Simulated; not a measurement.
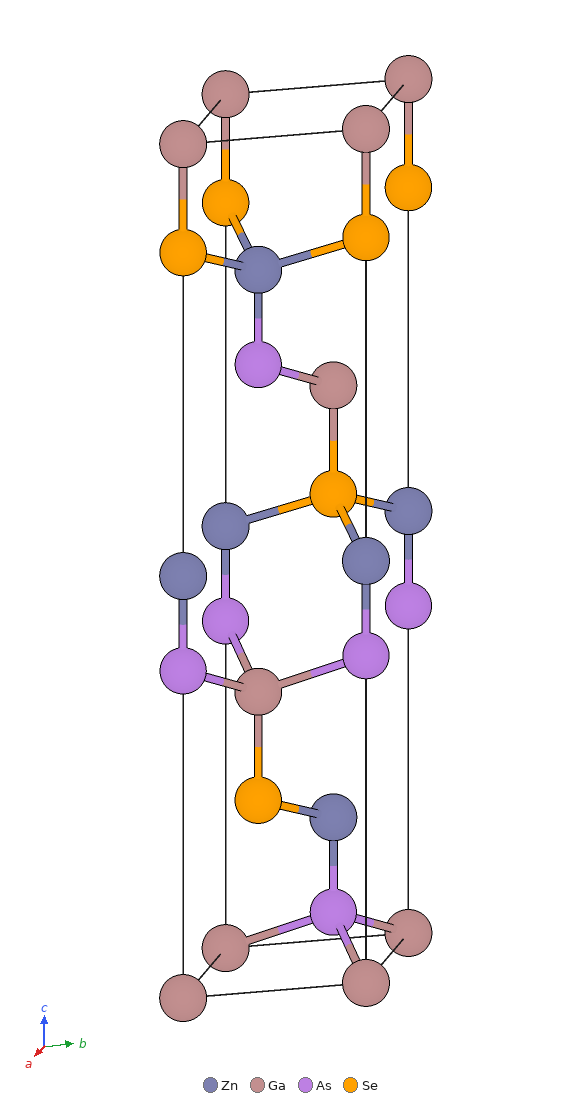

A ball-and-stick rendering, viewed slightly off an axis. The parallelepiped is the conventional unit cell.

Cell constants: a = 4.29 Å, b = 4.29 Å, c = 19.87 Å, α = 90.00°, β = 90.00°, γ = 120.00°.

> Count the atoms and give the formula.

ZnGaAsSe. The cell holds 3 Zn, 3 Ga, 3 As, 3 Se, counting shared atoms by their share.

> Space group?

R3m (No. 160), with Zn on 3a, Ga on 3a, As on 3a and Se on 3a.

> How far does the bonding extend?

The bonds build a three-dimensional framework.

The cell started as a structure listed in the Materials Project. The cell was then strained or its atoms displaced on purpose. The program was used for an electronic-structure calculation on it.

At this level of theory the cell isn't at rest (stretched, at -5 GPa and force components up to 3.2 eV/Å), so its distances can differ from those at equilibrium, the more so the softer the solid.

Timing: the PBEsol single point behind this (4 atoms in its input) took 19 s (wall time) on one thread (processor not recorded). The program was a development build.
